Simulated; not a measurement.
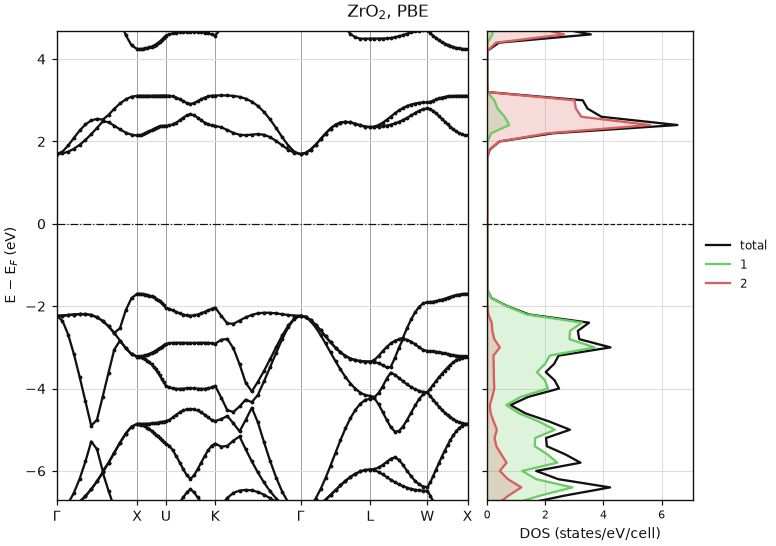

Band structure and density of states. Energies are counted from the Fermi level. The path runs straight from each named point to the next. The partial curves are projected on atomic shells.

Structure: ZrO₂, space group Fm-3m (No. 225), 3 atoms in the cell.

Computed with an electronic-structure code: DFT, PBE, all-electron LAPW, scalar-relativistic, no spin polarisation, 9×9×9 k mesh.

**Assign each number in the legend. The candidates: O 2p, Zr 4d.**

1 is O 2p; 2 is Zr 4d.

**Metal, semiconductor or insulator, and what is the gap?**

A wide-gap semiconductor or insulator. The gap along this path is 3.39 eV and indirect, from the valence-band top at X to the conduction-band bottom at Γ; the smallest direct gap is 3.84 eV, at X.

The cell is at 7 GPa in this functional.

Run time: the run behind this (3 atoms in its input) took 20 s on one thread of Arm Neoverse V2. The host was shared, and the program was a development build.
